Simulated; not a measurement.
**Hf3N4: a changed input and its effect**

System: Hf3N4 (7 atoms in the cell).
Method of run A: DFT PBEsol, scalar-relativistic, plane waves, PAW, no spin polarisation.

The structure derives from a Materials Project entry. Text and figures count atoms from 1; the logs count them from 0 in places.

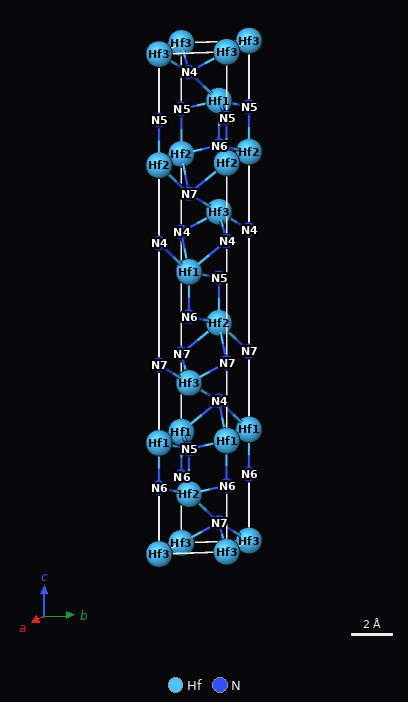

Fig. 1: The input geometry (ball-and-stick view of the cell 3 times as large as that of the calculation, set on its symmetry axes, seen slightly off an axis; atoms are numbered from 1 in the order of the input). An atom can appear more than once, as a periodic image.

Input, run A:
```yaml
crystal:
  lattice:
    - [1.6922732649, 0.977034425, 8.3155249823]
    - [-1.6922732649, 0.977034425, 8.3155249823]
    - [0.0, -1.9540688501, 8.3155249823]
  atoms:
    - { symbol: Hf, position: [0.2222796609, 0.2222796609, 0.2222796609] }
    - { symbol: Hf, position: [0.7777203391, 0.7777203391, 0.7777203391] }
    - { symbol: Hf, position: [0.0, 0.0, 0.0] }
    - { symbol: "N", position: [0.6216725706, 0.6216725706, 0.6216725706] }
    - { symbol: "N", position: [0.8676170468, 0.8676170468, 0.8676170468] }
    - { symbol: "N", position: [0.1323829532, 0.1323829532, 0.1323829532] }
    - { symbol: "N", position: [0.3783274294, 0.3783274294, 0.3783274294] }
basis:
  ecutwfc: 420
kpoints:
  mp_grid: { grid: [12, 12, 12] }
hamiltonian:
  xc: pbesol
scf:
  occupations: { method: gaussian, width: 0.05 }
output:
  forces: true
  stress: true
  eigenvalues: true
  write_density: true
  write_potential: true
  elf: true
  volumetric_format: npy
```

Command:
```bash
dft run input.yaml --threads 2 --pin off --max-ram 5120MiB --backend cpu --events-out ev --progress --plain --runs-dir out
```

Hardware: 2 threads of Arm Neoverse V2, 24 GiB of memory available, shared host.

Output, shortened to warnings, some set-up lines, iterations and results (run A):
```
Basis set: ecut = 420 eV, 1611 PW (Γ), FFT grids on a1−a2, a2, −a2+a3, exchange–correlation on 48×120×48 points (8 copies of the dense FFT grid, shifted against one another)
Symmetry: 12 space group operations
k-points: 189 of 1728
Initial density: superposition of atomic densities (neutral atoms: chi_scale 0, normalization atom), corrected by the library's trained network
[...]
SCF iter   1: F=—  HF=-48319.678040 eV  |F-HF|=—  |Δ(HF+E_count)|=         —  Δρ=1.17e-2  dr2=1.31e-1  ethr=1.77e-3  ⟨swp⟩=4.9  Hψ=33831  notcnv=0  defer=166
SCF iter   2: F=—  HF=-48319.649586 eV  |F-HF|=—  |Δ(HF+E_count)|=   2.85e-2  Δρ=2.65e-3  dr2=8.63e-3  ethr=1.34e-4  ⟨swp⟩=2.0  Hψ=17580  notcnv=0  defer=558
SCF iter   3: F=—  HF=-48319.648602 eV  |F-HF|=—  |Δ(HF+E_count)|=   9.84e-4  Δρ=1.39e-3  dr2=2.37e-3  ethr=8.81e-6  ⟨swp⟩=2.1  Hψ=12531  notcnv=0  defer=558
SCF iter   4: F=—  HF=-48319.648360 eV  |F-HF|=—  |Δ(HF+E_count)|=   2.42e-4  Δρ=5.12e-4  dr2=1.97e-4  ethr=2.41e-6  ⟨swp⟩=2.0  Hψ=16817  notcnv=0  defer=558
SCF iter   5: F=—  HF=-48319.648259 eV  |F-HF|=—  |Δ(HF+E_count)|=   1.01e-4  Δρ=2.17e-4  dr2=4.20e-5  ethr=2.01e-7  ⟨swp⟩=2.0  Hψ=19853  notcnv=0  defer=558
SCF iter   6: F=—  HF=-48319.648249 eV  |F-HF|=—  |Δ(HF+E_count)|=   1.06e-5  Δρ=8.30e-5  dr2=7.72e-6  ethr=4.28e-8  ⟨swp⟩=2.0  Hψ=19433  notcnv=0  defer=558
SCF iter   7: F=—  HF=-48319.648247 eV  |F-HF|=—  |Δ(HF+E_count)|=   1.89e-6  Δρ=2.92e-5  dr2=7.20e-7  ethr=7.88e-9  ⟨swp⟩=2.0  Hψ=17517  notcnv=0  defer=558
SCF iter   8: F=-48319.648247 eV  HF=-48319.648247 eV  |F-HF|=1.90e-8  |Δ(HF+E_count)|=   9.40e-8  Δρ=1.03e-5  dr2=8.99e-8  ethr=1.02e-10  ⟨swp⟩=13.2  Hψ=78896  notcnv=0
SCF 1 converged in 8 iterations: F = -48319.648247 eV  dr2 = 8.99e-8
  Residual-converged pass: ⟨swp⟩=1.0  Hψ=11908  notcnv=0  max |occ|·‖R‖ = 7.1e-9 eV (tolerance 1.0e-8 eV)  dr2=8.99e-8  dr2_onsite=3.15e-8  max |Δocc| = 2.0e-54
SCF converged after 8 iterations
Free energy (F): -48319.648247 eV
Harris-Foulkes:  -48319.648247 eV  (|F-HF|=1.90e-8)
Internal energy: -48319.648247 eV  (E = F + TS)
E sigma→0 (E₀):  -48319.648247 eV
Fermi energy:    19.755611 eV
--- Per-component energies (eV) ---
  E_band       = 284.935651
  E_kinetic    = 1793.500066
  E_local      = -15702.812670  (includes V_loc(G=0)·N_el)
  E_nonlocal   = -3529.133729
  E_hartree    = 7323.177205
  E_xc         = -1133.761124
  E_vxc        = -1105.495116  (∫ρ·V_xc dr)
  E_paw        = -20911.936938  (= ΣΔE_a)
  E_vpaw       = 4182.531257  (= ΣTr[D̂ρ^β])
  E_aug_tail   = 0.000375  (compensation charges beyond the density's cutoff)
  E_ewald      = -16162.547101
  E_core_change = 3.865670  (= ΣΔE_core)
  E_smearing   = -0.000000  (= −TS)
  E_closure    = 0.000000  (closes the sum)
  Σ components = -48319.648247   (vs F -48319.648247, Δ=0.00e0)
--- Forces (eV/Å), atoms counted from 1 ---
  atom   1  Hf     0.00000000     0.00000000    -0.00012100
  atom   2  Hf     0.00000000    -0.00000000     0.00012100
  atom   3  Hf     0.00000000     0.00000000     0.00000000
  atom   4  N      0.00000000    -0.00000000     0.00004711
  atom   5  N      0.00000000    -0.00000000     0.00023186
  atom   6  N      0.00000000     0.00000000    -0.00023186
  atom   7  N      0.00000000     0.00000000    -0.00004711
  max |Σ_I F_I| component: 1.36e-20 eV/Å
--- Stress (GPa, compression-positive) ---
       -0.000445       0.000000       0.000000
        0.000000      -0.000445       0.000000
        0.000000       0.000000      -0.003032
  P = ⅓ Tr σ = -0.0013 GPa (-0.013 kbar)
```

The input of run B differs as follows (lines with − go, lines with + come):
```diff
+  hubbard: { sites: [{ species: Hf, l: d, u_eff: 3.0 }], double_counting: fll }
+  mixing: { algorithm: msr1, beta: 0.9 }
+  initial_density: { chi_scale: 0.1 }
-  write_density: true
-  write_potential: true
-  elf: true
-  volumetric_format: npy
```

Predict how the results change.

The total energies belong to different models, so their difference says nothing on which is more stable or more accurate. The gap on the mesh goes from 0.98 to 1.20 eV. The pressure goes from 0.00 to 4.85 GPa. The largest force goes from 0.000 to 0.105 eV/Å. The SCF takes 12 iterations against 8. The two runs start from different initial densities, which also moves the count.

Output, shortened to warnings, some set-up lines, iterations and results (run B):
```
Basis set: ecut = 420 eV, 1611 PW (Γ), FFT grids on a1−a3, a2−a3, a3, exchange–correlation on 48×48×120 points (8 copies of the dense FFT grid, shifted against one another)
Symmetry: 12 space group operations
k-points: 189 of 1728
Initial density: superposition of atomic densities (chi_scale 0.1, normalization cell, long waves kept (reshape's long-wave potential 0.24 eV rms))
[...]
SCF iter   1: F=—  HF=-48313.015182 eV  |F-HF|=—  |Δ(HF+E_count)|=         —  Δρ=9.34e-2  dr2=7.97e0  ethr=3.10e-3  ⟨swp⟩=4.8  Hψ=32793  notcnv=0  defer=95
SCF iter   2: F=—  HF=-48312.093100 eV  |F-HF|=—  |Δ(HF+E_count)|=   9.22e-1  Δρ=7.38e-2  dr2=3.80e0  ethr=3.10e-3  ⟨swp⟩=3.1  Hψ=22578  notcnv=0  defer=515
SCF iter   3: F=—  HF=-48311.304196 eV  |F-HF|=—  |Δ(HF+E_count)|=   7.89e-1  Δρ=1.49e-2  dr2=1.84e-1  ethr=3.10e-3  ⟨swp⟩=2.5  Hψ=20853  notcnv=0  defer=612
SCF iter   4: F=—  HF=-48311.300520 eV  |F-HF|=—  |Δ(HF+E_count)|=   3.68e-3  Δρ=5.09e-3  dr2=2.23e-2  ethr=1.88e-4  ⟨swp⟩=2.1  Hψ=18953  notcnv=0  defer=626
SCF iter   5: F=—  HF=-48311.268057 eV  |F-HF|=—  |Δ(HF+E_count)|=   3.25e-2  Δρ=2.08e-3  dr2=3.35e-3  ethr=2.27e-5  ⟨swp⟩=2.0  Hψ=21505  notcnv=0  defer=624
SCF iter   6: F=—  HF=-48311.268658 eV  |F-HF|=—  |Δ(HF+E_count)|=   6.02e-4  Δρ=8.71e-4  dr2=7.11e-4  ethr=3.42e-6  ⟨swp⟩=2.0  Hψ=17395  notcnv=0  defer=624
SCF iter   7: F=—  HF=-48311.268652 eV  |F-HF|=—  |Δ(HF+E_count)|=   6.36e-6  Δρ=4.20e-4  dr2=1.55e-4  ethr=7.25e-7  ⟨swp⟩=2.0  Hψ=17520  notcnv=0  defer=624
SCF iter   8: F=—  HF=-48311.268639 eV  |F-HF|=—  |Δ(HF+E_count)|=   1.26e-5  Δρ=1.05e-4  dr2=8.26e-6  ethr=1.58e-7  ⟨swp⟩=2.0  Hψ=17416  notcnv=0  defer=624
SCF iter   9: F=—  HF=-48311.268646 eV  |F-HF|=—  |Δ(HF+E_count)|=   6.40e-6  Δρ=2.52e-5  dr2=5.83e-7  ethr=8.43e-9  ⟨swp⟩=2.0  Hψ=20014  notcnv=0  defer=624
SCF iter  10: F=—  HF=-48311.268645 eV  |F-HF|=—  |Δ(HF+E_count)|=   2.18e-7  Δρ=1.77e-5  dr2=2.48e-7  ethr=1.02e-10  ⟨swp⟩=12.3  Hψ=56035  notcnv=0
SCF iter  11: F=—  HF=-48311.268645 eV  |F-HF|=—  |Δ(HF+E_count)|=   2.41e-7  Δρ=5.73e-6  dr2=3.50e-8  ethr=1.02e-10  ⟨swp⟩=3.0  Hψ=43898  notcnv=0
SCF iter  12: F=-48311.268645 eV  HF=-48311.268645 eV  |F-HF|=8.41e-9  |Δ(HF+E_count)|=   3.17e-8  Δρ=2.81e-6  dr2=6.17e-9  ethr=3.57e-11  ⟨swp⟩=4.5  Hψ=37548  notcnv=0
SCF 1 converged in 12 iterations: F = -48311.268645 eV  dr2 = 6.17e-9
SCF converged after 12 iterations
Free energy (F): -48311.268645 eV
Harris-Foulkes:  -48311.268645 eV  (|F-HF|=8.41e-9)
Internal energy: -48311.268645 eV  (E = F + TS)
E sigma→0 (E₀):  -48311.268645 eV
Fermi energy:    20.172616 eV
--- Per-component energies (eV) ---
  E_band       = 282.898566
  E_kinetic    = 1794.758253
  E_local      = -15696.333359  (includes V_loc(G=0)·N_el)
  E_nonlocal   = -3528.242705
  E_hartree    = 7315.943568
  E_xc         = -1134.465197
  E_vxc        = -1106.265927  (∫ρ·V_xc dr)
  E_hubbard    = 8.212343  (on-site DFT+U / exact-exchange correction)
  E_vhub       = 5.349885  (the Hubbard potential's part of the band-sum identity)
  E_paw        = -20912.460496  (= ΣΔE_a)
  E_vpaw       = 4181.742938  (= ΣTr[D̂ρ^β])
  E_aug_tail   = 0.000379  (compensation charges beyond the density's cutoff)
  E_ewald      = -16162.547101
  E_core_change = 3.865670  (= ΣΔE_core)
  E_smearing   = -0.000000  (= −TS)
  E_closure    = 0.000000  (closes the sum)
  Σ components = -48311.268645   (vs F -48311.268645, Δ=0.00e0)
--- Forces (eV/Å), atoms counted from 1 ---
  atom   1  Hf     0.00000000     0.00000000    -0.10545793
  atom   2  Hf     0.00000000    -0.00000000     0.10545793
  atom   3  Hf    -0.00000000     0.00000000     0.00000000
  atom   4  N      0.00000000    -0.00000000     0.01258087
  atom   5  N      0.00000000    -0.00000000     0.01658722
  atom   6  N      0.00000000     0.00000000    -0.01658722
  atom   7  N      0.00000000     0.00000000    -0.01258087
  max |Σ_I F_I| component: 2.78e-17 eV/Å
--- Stress (GPa, compression-positive) ---
        5.063093       0.000000       0.000000
        0.000000       5.063093       0.000000
        0.000000       0.000000       4.415890
  P = ⅓ Tr σ = 4.8474 GPa (48.474 kbar)
Occupation matrices written to [file]
```

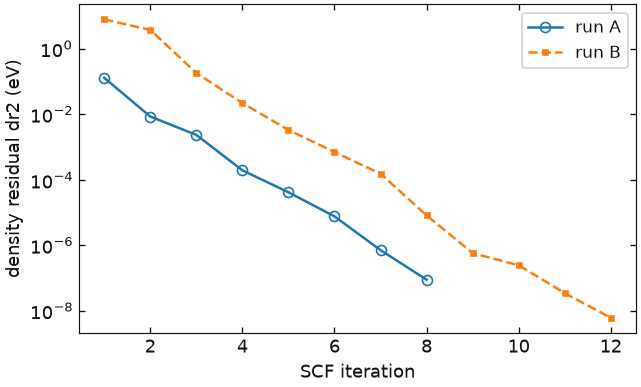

Fig. 2: Convergence of the two runs: density residual dr2 against the SCF iteration. Run A takes 8 iterations in all, and run B takes 12.

The two runs side by side:

```tsv
quantity	run A	run B
outcome	converged	converged
free energy per atom (eV)	−6902.8069	−6901.6098
gap on the mesh (eV)	0.98	1.20
pressure (GPa)	0.00	4.85
largest force (eV/Å)	0.000	0.105
SCF iterations	8	12
irreducible k-points	189	189
plane waves at Γ	1611	1611
wall time (shared host)	35 s	43 s
```

For both runs: Spin–orbit coupling is left out, which matters for Hf.
